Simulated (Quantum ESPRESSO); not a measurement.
# AlPt: geometry relaxation

- system: AlPt (Pm-3m, 2 atoms in the cell)
- method: Kohn-Sham DFT of a periodic cell, PBEsol, GBRV 1.5 PBEsol, no spin polarisation (Quantum ESPRESSO 7.5)

The structure derives from a Materials Project entry.

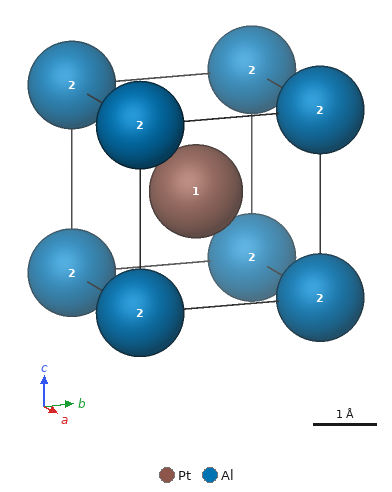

Figure 1. The starting structure (spheres-only view of the cell of the calculation, seen slightly off an axis; atoms are numbered from 1 in the order of the input).

Input file:
```
&CONTROL
  calculation = 'relax'
  prefix = 'pwscf'
  outdir = './tmp'
  pseudo_dir = './pseudo'
  tprnfor = .true.
  tstress = .true.
  disk_io = 'low'
  nstep = 40
  forc_conv_thr = 0.0004
  etot_conv_thr = 1d-05
/
&SYSTEM
  ibrav = 0
  nat = 2
  ntyp = 2
  ecutwfc = 45
  ecutrho = 360
  nbnd = 16
  occupations = 'smearing'
  smearing = 'fd'
  degauss = 0.00367493
/
&ELECTRONS
  conv_thr = 4d-10
  electron_maxstep = 120
  mixing_beta = 0.5
/
&IONS
  ion_dynamics = 'bfgs'
/
ATOMIC_SPECIES
Pt   195.0840 pt_pbesol_v1.4.uspp.F.UPF
Al    26.9815 al_pbesol_v1.uspp.F.UPF
CELL_PARAMETERS bohr
   5.8421752417    0.0000000000    0.0000000000
   0.0000000000    5.8421752417    0.0000000000
   0.0000000000    0.0000000000    5.8421752417
ATOMIC_POSITIONS bohr
Pt     2.9210876208    2.9210876208    2.9210876208
Al     0.0000000000    0.0000000000    0.0000000000
K_POINTS automatic
9 9 9 0 0 0
```

Launched with:
```bash
OMP_NUM_THREADS=1 mpirun -n 2 pw.x -nk 2 -in pw.in > pw.out
```

What the program printed:
```
This program is part of the open-source Quantum ESPRESSO suite
     for quantum simulation of materials; please cite
         "P. Giannozzi et al., J. Phys.:Condens. Matter 21 395502 (2009);
         "P. Giannozzi et al., J. Phys.:Condens. Matter 29 465901 (2017);
         "P. Giannozzi et al., J. Chem. Phys. 152 154105 (2020);
          URL
     in publications or presentations arising from this work. More details at

     Message from routine setup:
     using ibrav=0 with symmetry is DISCOURAGED, use correct ibrav instead

     K-points division:     npool     =       2
     Subspace diagonalization in iterative solution of the eigenvalue problem:
     a serial algorithm will be used

     G-vector sticks info
     --------------------
     sticks:   dense  smooth     PW     G-vecs:    dense   smooth      PW
     Sum         973     489    149                22983     8217    1419

     Using Slab Decomposition

     bravais-lattice index     =            0
     lattice parameter (alat)  =       5.8422  a.u.
     unit-cell volume          =     199.3994 (a.u.)^3
     number of atoms/cell      =            2
     number of atomic types    =            2
     number of electrons       =        19.00
     number of Kohn-Sham states=           16
     kinetic-energy cutoff     =      45.0000  Ry
     charge density cutoff     =     360.0000  Ry
     scf convergence threshold =      4.0E-10
     mixing beta               =       0.5000
     number of iterations used =            8  plain     mixing
     energy convergence thresh.=      1.0E-05
     force convergence thresh. =      4.0E-04
     Exchange-correlation= SLA  PW   PSX  PSC
                           (   1   4  10   8   0   0   0)
     nstep                     =           40

     celldm(1)=   5.842175  celldm(2)=   0.000000  celldm(3)=   0.000000
     celldm(4)=   0.000000  celldm(5)=   0.000000  celldm(6)=   0.000000

     crystal axes: (cart. coord. in units of alat)
               a(1) = (   1.000000   0.000000   0.000000 )
               a(2) = (   0.000000   1.000000   0.000000 )
               a(3) = (   0.000000   0.000000   1.000000 )

     reciprocal axes: (cart. coord. in units 2 pi/alat)
               b(1) = (  1.000000  0.000000  0.000000 )
               b(2) = (  0.000000  1.000000  0.000000 )
               b(3) = (  0.000000  0.000000  1.000000 )

     PseudoPot. # 1 for Pt read from file:
     pt_pbesol_v1.4.uspp.F.UPF
     Pseudo is Ultrasoft + core correction, Zval = 16.0
     Generated by new atomic code, or converted to UPF format
     Using radial grid of  985 points,  6 beta functions with:
                l(1) =   0
                l(2) =   0
                l(3) =   1
                l(4) =   1
                l(5) =   2
                l(6) =   2
     Q(r) pseudized with  8 coefficients,  rinner =    1.300   1.300   1.300
                                                       1.300   1.300

     PseudoPot. # 2 for Al read from file:
     al_pbesol_v1.uspp.F.UPF
     Pseudo is Ultrasoft + core correction, Zval =  3.0
     Generated by new atomic code, or converted to UPF format
     Using radial grid of  893 points,  3 beta functions with:
                l(1) =   0
                l(2) =   1
                l(3) =   2
     Q(r) pseudized with  8 coefficients,  rinner =    0.900   0.900   0.900
                                                       0.900   0.900

     atomic species   valence    mass     pseudopotential
     Pt               16.00   195.08400     Pt( 1.00)
     Al                3.00    26.98150     Al( 1.00)

     48 Sym. Ops., with inversion, found

   Cartesian axes

     site n.     atom                  positions (alat units)
         1        Pt     tau(   1) = (   0.5000000   0.5000000   0.5000000  )
         2        Al     tau(   2) = (   0.0000000   0.0000000   0.0000000  )

     number of k points=    35  Fermi-Dirac smearing, width (Ry)=  0.0037
                       cart. coord. in units 2pi/alat
        k(    1) = (   0.0000000   0.0000000   0.0000000), wk =   0.0027435
        k(    2) = (   0.0000000   0.0000000   0.1111111), wk =   0.0164609
        k(    3) = (   0.0000000   0.0000000   0.2222222), wk =   0.0164609
        k(    4) = (   0.0000000   0.0000000   0.3333333), wk =   0.0164609
        k(    5) = (   0.0000000   0.0000000   0.4444444), wk =   0.0164609
        k(    6) = (   0.0000000   0.1111111   0.1111111), wk =   0.0329218
        k(    7) = (   0.0000000   0.1111111   0.2222222), wk =   0.0658436
        k(    8) = (   0.0000000   0.1111111   0.3333333), wk =   0.0658436
        k(    9) = (   0.0000000   0.1111111   0.4444444), wk =   0.0658436
        k(   10) = (   0.0000000   0.2222222   0.2222222), wk =   0.0329218
        k(   11) = (   0.0000000   0.2222222   0.3333333), wk =   0.0658436
        k(   12) = (   0.0000000   0.2222222   0.4444444), wk =   0.0658436
        k(   13) = (   0.0000000   0.3333333   0.3333333), wk =   0.0329218
        k(   14) = (   0.0000000   0.3333333   0.4444444), wk =   0.0658436
        k(   15) = (   0.0000000   0.4444444   0.4444444), wk =   0.0329218
        k(   16) = (   0.1111111   0.1111111   0.1111111), wk =   0.0219479
        k(   17) = (   0.1111111   0.1111111   0.2222222), wk =   0.0658436
        k(   18) = (   0.1111111   0.1111111   0.3333333), wk =   0.0658436
        k(   19) = (   0.1111111   0.1111111   0.4444444), wk =   0.0658436
        k(   20) = (   0.1111111   0.2222222   0.2222222), wk =   0.0658436
        k(   21) = (   0.1111111   0.2222222   0.3333333), wk =   0.1316872
        k(   22) = (   0.1111111   0.2222222   0.4444444), wk =   0.1316872
        k(   23) = (   0.1111111   0.3333333   0.3333333), wk =   0.0658436
        k(   24) = (   0.1111111   0.3333333   0.4444444), wk =   0.1316872
        k(   25) = (   0.1111111   0.4444444   0.4444444), wk =   0.0658436
        k(   26) = (   0.2222222   0.2222222   0.2222222), wk =   0.0219479
        k(   27) = (   0.2222222   0.2222222   0.3333333), wk =   0.0658436
        k(   28) = (   0.2222222   0.2222222   0.4444444), wk =   0.0658436
        k(   29) = (   0.2222222   0.3333333   0.3333333), wk =   0.0658436
        k(   30) = (   0.2222222   0.3333333   0.4444444), wk =   0.1316872
        k(   31) = (   0.2222222   0.4444444   0.4444444), wk =   0.0658436
        k(   32) = (   0.3333333   0.3333333   0.3333333), wk =   0.0219479
        k(   33) = (   0.3333333   0.3333333   0.4444444), wk =   0.0658436
        k(   34) = (   0.3333333   0.4444444   0.4444444), wk =   0.0658436
        k(   35) = (   0.4444444   0.4444444   0.4444444), wk =   0.0219479

     Dense  grid:    22983 G-vectors     FFT dimensions: (  36,  36,  36)

     Smooth grid:     8217 G-vectors     FFT dimensions: (  25,  25,  25)

     Initial potential from superposition of free atoms

     starting charge      18.4976, renormalised to      19.0000

     negative rho (up, down):  1.907E-01 0.000E+00
     Starting wfcs are   16 randomized atomic wfcs

     Self-consistent Calculation

     iteration #  1     ecut=    45.00 Ry     beta= 0.50
     Davidson diagonalization with overlap
     ethr =  1.00E-02,  avg # of iterations =  4.7

     negative rho (up, down):  1.743E-01 0.000E+00

     total energy              =    -216.42103470 Ry
     estimated scf accuracy    <       2.15085520 Ry

     iteration #  2     ecut=    45.00 Ry     beta= 0.50
     Davidson diagonalization with overlap
     ethr =  1.00E-02,  avg # of iterations =  2.1

     negative rho (up, down):  1.784E-01 0.000E+00

     total energy              =    -217.19981689 Ry
     estimated scf accuracy    <       1.14367756 Ry

     iteration #  3     ecut=    45.00 Ry     beta= 0.50
     Davidson diagonalization with overlap
     ethr =  6.02E-03,  avg # of iterations =  1.1

     negative rho (up, down):  1.759E-01 0.000E+00

     total energy              =    -217.34097934 Ry
     estimated scf accuracy    <       0.02709704 Ry

     iteration #  4     ecut=    45.00 Ry     beta= 0.50
     Davidson diagonalization with overlap
     ethr =  1.43E-04,  avg # of iterations =  2.4

     negative rho (up, down):  1.760E-01 0.000E+00

     total energy              =    -217.34939826 Ry
     estimated scf accuracy    <       0.02160506 Ry

     iteration #  5     ecut=    45.00 Ry     beta= 0.50
     Davidson diagonalization with overlap
     ethr =  1.14E-04,  avg # of iterations =  1.3

     negative rho (up, down):  1.766E-01 0.000E+00

     total energy              =    -217.35279160 Ry
     estimated scf accuracy    <       0.00011621 Ry

     iteration #  6     ecut=    45.00 Ry     beta= 0.50
     Davidson diagonalization with overlap
     ethr =  6.12E-07,  avg # of iterations =  2.9

     negative rho (up, down):  1.767E-01 0.000E+00

     total energy              =    -217.35284320 Ry
     estimated scf accuracy    <       0.00000263 Ry

     iteration #  7     ecut=    45.00 Ry     beta= 0.50
     Davidson diagonalization with overlap
     ethr =  1.39E-08,  avg # of iterations =  2.2

     negative rho (up, down):  1.767E-01 0.000E+00

     total energy              =    -217.35284395 Ry
     estimated scf accuracy    <       0.00000008 Ry

     iteration #  8     ecut=    45.00 Ry     beta= 0.50
     Davidson diagonalization with overlap
     ethr =  4.20E-10,  avg # of iterations =  2.8

     negative rho (up, down):  1.767E-01 0.000E+00

     total energy              =    -217.35284396 Ry
     estimated scf accuracy    <       0.00000001 Ry

     iteration #  9     ecut=    45.00 Ry     beta= 0.50
     Davidson diagonalization with overlap
     ethr =  6.35E-11,  avg # of iterations =  2.0

     negative rho (up, down):  1.767E-01 0.000E+00

     total energy              =    -217.35284396 Ry
     estimated scf accuracy    <          4.6E-09 Ry

     iteration # 10     ecut=    45.00 Ry     beta= 0.50
     Davidson diagonalization with overlap
     ethr =  2.42E-11,  avg # of iterations =  1.2

     negative rho (up, down):  1.767E-01 0.000E+00

     End of self-consistent calculation

          k = 0.0000 0.0000 0.0000 (  1021 PWs)   bands (ev):

   -36.8031 -36.8031 -36.8031   4.7629  10.7661  10.7661  13.7238  13.7238
    13.7238  20.1784  20.1784  20.1784  25.4047  25.4047  25.7367  34.0558

          k = 0.0000 0.0000 0.1111 (  1013 PWs)   bands (ev):

   -36.8120 -36.8024 -36.8024   4.9890  10.8275  10.8415  13.5099  13.5099
    13.7455  18.9777  20.5825  20.5825  24.9942  25.6359  27.1517  32.9274

          k = 0.0000 0.0000 0.2222 (  1005 PWs)   bands (ev):

   -36.8345 -36.8005 -36.8005   5.6455  10.9285  10.9896  13.0401  13.0401
    13.8014  17.0955  21.6219  21.6219  24.0682  25.8852  30.0833  30.8050

          k = 0.0000 0.0000 0.3333 (  1028 PWs)   bands (ev):

   -36.8600 -36.7985 -36.7985   6.6639  10.5983  11.1867  12.5906  12.5906
    13.8658  15.8387  23.0160  23.0160  23.1443  26.2741  28.6990  28.6990

          k = 0.0000 0.0000 0.4444 (  1024 PWs)   bands (ev):

   -36.8766 -36.7971 -36.7971   7.8651   9.6437  11.3240  12.3309  12.3309
    13.9086  15.4517  22.5891  24.5131  24.5131  26.8066  26.8619  26.8619

          k = 0.0000 0.1111 0.1111 (  1007 PWs)   bands (ev):

   -36.8114 -36.8111 -36.8016   5.2128  10.8881  10.9267  13.2695  13.4839
    13.5898  19.3191  19.3646  20.9770  25.0074  26.5525  27.5577  31.7275

          k = 0.0000 0.1111 0.2222 (  1018 PWs)   bands (ev):

   -36.8337 -36.8094 -36.7998   5.8616  10.9773  11.0984  12.7864  13.0649
    13.6143  17.4176  20.2311  21.9952  24.3736  27.0725  29.6282  30.1427

          k = 0.0000 0.1111 0.3333 (  1019 PWs)   bands (ev):

   -36.8592 -36.8072 -36.7977   6.8661  10.6115  11.2863  12.4902  12.6260
    13.6848  16.0269  21.3353  23.3653  23.6092  27.4130  27.6946  28.6092

          k = 0.0000 0.1111 0.4444 (  1023 PWs)   bands (ev):

   -36.8758 -36.8058 -36.7964   8.0707   9.6208  11.4352  12.3702  12.3845
    13.7328  15.4792  22.2478  23.2939  24.8953  25.7193  26.7763  28.3700

          k = 0.0000 0.2222 0.2222 (  1017 PWs)   bands (ev):

   -36.8321 -36.8313 -36.7980   6.4816  10.9571  11.4055  12.3514  13.0611
    13.2623  17.8540  18.5447  22.9479  24.1069  27.9622  29.0999  29.8115

          k = 0.0000 0.2222 0.3333 (  1012 PWs)   bands (ev):

   -36.8570 -36.8294 -36.7959   7.4221  10.5314  11.6417  12.3525  12.7157
    13.2732  16.4269  19.3520  23.2380  24.1686  26.4958  28.4332  29.9085

          k = 0.0000 0.2222 0.4444 (  1014 PWs)   bands (ev):

   -36.8735 -36.8279 -36.7946   8.5428   9.6516  11.7722  12.4724  12.5573
    13.3279  15.5356  20.5331  22.0232  25.3647  25.5513  27.1628  30.3600

          k = 0.0000 0.3333 0.3333 (  1029 PWs)   bands (ev):

   -36.8549 -36.8543 -36.7939   8.1673  10.3108  12.1682  12.3843  12.7767
    12.9084  16.3686  18.2745  22.0126  24.8516  26.4733  28.4936  29.8713

          k = 0.0000 0.3333 0.4444 (  1023 PWs)   bands (ev):

   -36.8709 -36.8530 -36.7926   8.7777  10.0949  12.3307  12.5934  12.8150
    12.9215  15.5125  18.6820  20.7544  25.0833  26.4717  28.8166  29.5058

          k = 0.0000 0.4444 0.4444 (  1024 PWs)   bands (ev):

   -36.8693 -36.8692 -36.7913   8.7543  10.6391  12.6684  12.6873  13.0146
    13.0267  15.1771  17.6176  19.9010  24.7847  27.6601  28.6226  30.1508

          k = 0.1111 0.1111 0.1111 (  1000 PWs)   bands (ev):

   -36.8109 -36.8103 -36.8103   5.4341  10.9850  10.9850  13.1975  13.3552
    13.3552  19.5936  19.7454  19.7454  26.1985  26.1985  28.1014  31.2117

          k = 0.1111 0.1111 0.2222 (  1014 PWs)   bands (ev):

   -36.8329 -36.8088 -36.8085   6.0744  11.1010  11.1419  12.7936  12.8423
    13.4007  17.7427  20.4444  20.6640  25.3892  27.3138  29.0435  30.2333

          k = 0.1111 0.1111 0.3333 (  1019 PWs)   bands (ev):

   -36.8583 -36.8067 -36.8064   7.0631  10.6754  11.3489  12.3375  12.7067
    13.4835  16.2429  21.5171  21.6954  24.6520  26.4817  28.4655  28.8768

          k = 0.1111 0.1111 0.4444 (  1025 PWs)   bands (ev):

   -36.8749 -36.8053 -36.8050   8.2638   9.6503  11.5361  11.9993  12.8366
    13.5392  15.5243  22.3319  22.8061  24.4319  24.5941  27.7533  28.6341

          k = 0.1111 0.2222 0.2222 (  1024 PWs)   bands (ev):

   -36.8313 -36.8305 -36.8068   6.6833  11.1184  11.4189  12.3996  12.8226
    13.0295  18.2612  18.7699  21.3476  25.3114  27.6980  28.4813  29.3499

          k = 0.1111 0.2222 0.3333 (  1022 PWs)   bands (ev):

   -36.8562 -36.8287 -36.8047   7.6012  10.6867  11.5892  12.2151  12.7992
    13.0747  16.7183  19.6044  22.2745  23.9859  26.4378  28.3924  29.7265

          k = 0.1111 0.2222 0.4444 (  1013 PWs)   bands (ev):

   -36.8726 -36.8272 -36.8033   8.6839   9.8033  11.7026  11.9535  13.1155
    13.2898  15.6303  20.8013  22.2081  23.3328  25.3714  27.7568  29.8905

          k = 0.1111 0.3333 0.3333 (  1018 PWs)   bands (ev):

   -36.8541 -36.8534 -36.8026   8.3125  10.4972  11.8240  12.2288  12.8864
    13.0416  16.7605  18.4301  22.1482  23.1326  27.0628  28.3784  28.4041

          k = 0.1111 0.3333 0.4444 (  1019 PWs)   bands (ev):

   -36.8701 -36.8522 -36.8012   8.8816  10.3109  11.7528  12.1591  13.0471
    13.6624  15.6956  18.9267  20.6970  23.6640  26.5903  27.5010  29.9272

          k = 0.1111 0.4444 0.4444 (  1017 PWs)   bands (ev):

   -36.8685 -36.8684 -36.7999   8.8644  10.8978  11.8119  11.9147  13.8795
    13.9027  15.3666  17.7303  19.6949  23.8959  27.1361  27.5050  30.1479

          k = 0.2222 0.2222 0.2222 (  1018 PWs)   bands (ev):

   -36.8297 -36.8286 -36.8286   7.2511  11.4174  11.4174  12.3617  12.5970
    12.5970  19.2423  19.2423  19.3433  25.7487  26.8123  26.8123  30.4716

          k = 0.2222 0.2222 0.3333 (  1015 PWs)   bands (ev):

   -36.8541 -36.8271 -36.8263   8.0782  11.0056  11.3139  12.3333  12.5608
    13.0284  17.3794  20.0388  20.4766  24.0098  25.0106  27.6087  30.4773

          k = 0.2222 0.2222 0.4444 (  1012 PWs)   bands (ev):

   -36.8704 -36.8256 -36.8249   8.9703  10.2248  11.1808  12.2732  12.7149
    13.9564  15.8806  20.9050  21.8092  22.4762  23.3951  27.7542  30.5268

          k = 0.2222 0.3333 0.3333 (  1011 PWs)   bands (ev):

   -36.8520 -36.8514 -36.8245   8.6823  10.8189  11.2277  12.2568  13.0762
    13.2050  17.7298  18.7255  20.9709  22.5094  25.1156  26.2742  30.7133

          k = 0.2222 0.3333 0.4444 (  1012 PWs)   bands (ev):

   -36.8679 -36.8501 -36.8230   9.1472  10.6298  10.9766  12.2575  13.2337
    14.4362  16.2136  19.3512  20.4631  22.3906  24.0934  26.4398  30.1522

          k = 0.2222 0.4444 0.4444 (  1017 PWs)   bands (ev):

   -36.8663 -36.8662 -36.8216   9.1658  10.8200  10.9532  12.1243  14.4538
    14.8869  16.1423  18.0377  19.0587  22.8429  25.1111  25.6384  28.2771

          k = 0.3333 0.3333 0.3333 (  1009 PWs)   bands (ev):

   -36.8499 -36.8490 -36.8490   9.1207  10.7241  10.7241  13.1934  13.3255
    13.3255  18.8277  18.9833  18.9833  22.4019  24.3028  24.3028  29.4187

          k = 0.3333 0.3333 0.4444 (  1015 PWs)   bands (ev):

   -36.8654 -36.8480 -36.8475   9.4372  10.4467  10.5252  13.3792  13.3931
    14.9520  16.9360  18.7746  20.2701  21.8590  22.6661  24.8652  27.6757

          k = 0.3333 0.4444 0.4444 (  1022 PWs)   bands (ev):

   -36.8639 -36.8638 -36.8462   9.5581  10.2927  10.3390  13.4777  14.6426
    15.7277  17.3304  17.8612  18.7569  22.2769  23.0562  23.8510  25.5235

          k = 0.4444 0.4444 0.4444 (  1016 PWs)   bands (ev):

   -36.8623 -36.8622 -36.8622   9.8332  10.0201  10.0201  14.7065  14.7065
    16.7297  17.2469  18.3654  18.3654  21.6237  22.5384  22.5384  23.4875

     the Fermi energy is    16.2949 ev

!    total energy              =    -217.35284396 Ry
     estimated scf accuracy    <          5.1E-12 Ry
     smearing contrib. (-TS)   =      -0.00052622 Ry
     internal energy E=F+TS    =    -217.35231775 Ry

     The total energy is F=E-TS. E is the sum of the following terms:
     one-electron contribution =     -54.93162403 Ry
     hartree contribution      =      40.49177705 Ry
     xc contribution           =     -61.03557545 Ry
     ewald contribution        =    -141.87689532 Ry

     convergence has been achieved in  10 iterations

     negative rho (up, down):  1.767E-01 0.000E+00

     Forces acting on atoms (cartesian axes, Ry/au):

     atom    1 type  1   force =     0.00000000    0.00000000    0.00000000
     atom    2 type  2   force =     0.00000000    0.00000000    0.00000000

     Total force =     0.000000     Total SCF correction =     0.000000

     Computing stress (Cartesian axis) and pressure

     negative rho (up, down):  1.767E-01 0.000E+00
          total   stress  (Ry/bohr**3)                   (kbar)     P=      -62.34
  -0.00042377   0.00000000   0.00000000          -62.34        0.00        0.00
   0.00000000  -0.00042377   0.00000000            0.00      -62.34        0.00
   0.00000000   0.00000000  -0.00042377            0.00        0.00      -62.34

     BFGS Geometry Optimization
     Energy error            =      0.0E+00 Ry
     Gradient error          =      0.0E+00 Ry/Bohr

     bfgs converged in   1 scf cycles and   0 bfgs steps
     (criteria: energy <  1.0E-05 Ry, force <  4.0E-04 Ry/Bohr)

     End of BFGS Geometry Optimization

     Final energy             =    -217.3528439634 Ry
Begin final coordinates

ATOMIC_POSITIONS (bohr)
Pt               2.9210876208        2.9210876208        2.9210876208
Al               0.0000000000        0.0000000000        0.0000000000
End final coordinates

=------------------------------------------------------------------------------=
   JOB DONE.
=------------------------------------------------------------------------------=
```

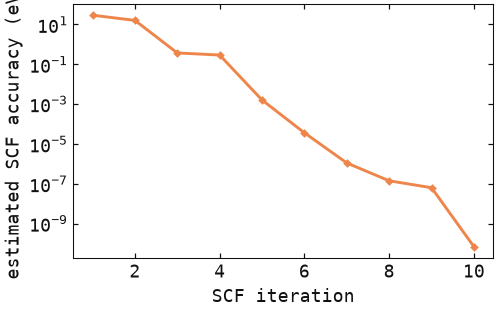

Figure 2. Convergence of the self-consistent field: estimated SCF accuracy against the iteration. The field takes 10 iterations in all.

Results in brief:

- outcome: converged
- space group (tolerance 0.01 Å): Pm-3m (221)
- electrons treated: 19
- free energy: −2957.2361 eV
- Fermi energy: 16.295 eV
- gap on the k-point mesh: none (metallic)
- pressure: −6.23 GPa
- final volume: 29.55 Å³
- largest force (length of the vector): under 0.001 eV/Å
- hardware: 2 threads of Intel Xeon @ 2.50GHz (Skylake/Cascade Lake), 189 GiB of memory available, shared host
- wall time: 21 s (CPU time 30 s)
- peak memory: 0.18 GiB

Remarks:

Notes on the run: negative rho. Spin–orbit coupling is left out, which matters for Pt. The cell is under a tension of 6.2 GPa at this level, so it is not at its volume of zero pressure.
